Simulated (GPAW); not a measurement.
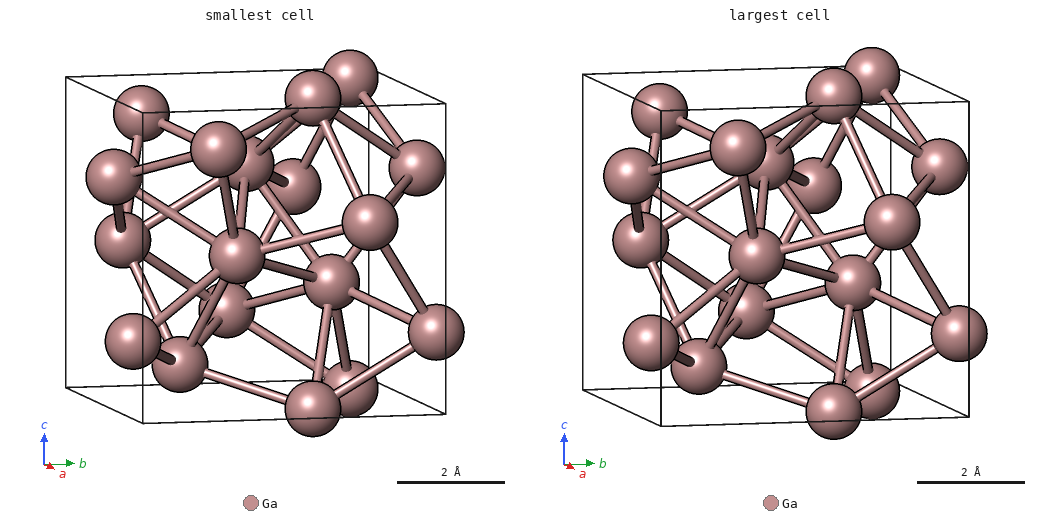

Ga, space group I-43d (No. 220), relaxed (cell and atoms, zero pressure) with five choices of dispersion term on top of PBEsol; the smallest and the largest of the relaxed conventional cells are drawn to one scale (sticks follow a distance rule). The start was a structure listed in the Materials Project. This isn't the form of Ga at room conditions, which is orthorhombic.

Alike in all runs: GPAW 26.7.0; functional PBEsol; potentials PAW data sets generated in the run's folder for this functional; cutoff 600 eV; k mesh 6 × 6 × 6 on the run's cell of 6 atoms; occupations fermi-dirac, width 0.05 eV; no spin polarisation; no spin-orbit coupling. All runs are metallic.

| level | volume (Å³/atom) | a (Å) |
| --- | --- | --- |
| none | 17.86 | 5.985 |
| D3(BJ)-ATM | 17.11 | 5.900 |
| D4 | ? | ? |
| D3 | 17.40 | 5.933 |
| D3(BJ) | 17.03 | 5.890 |

What does D4 give?

Volume 17.14 Å³/atom; a 5.903 Å. That is between D3(BJ)-ATM and D3 in volume.

Order the levels by the relaxed volume, smallest first.

D3(BJ) (17.03 Å³/atom), D3(BJ)-ATM (17.11 Å³/atom), D4 (17.14 Å³/atom), D3 (17.40 Å³/atom), none (17.86 Å³/atom). Rows within a few tenths of a per cent can't be told apart.

Caveat: the grids may change between steps; pairwise dispersion terms can overbind metals strongly.

Cost: 5 timed runs behind this (inputs of 6 atoms) needed 62 s to 3.5 min of wall time each (median 3.4 min), on one thread of Arm Neoverse V1. Of these: PBEsol cell relaxation, 62 s; PBEsol+D3 cell relaxation, 2.6 min; PBEsol+D4 cell relaxation, 3.4 min; PBEsol+D3(BJ) cell relaxation, 3.5 min. Each time covers all that its run computed. The hosts were shared with other jobs, which can slow a run.
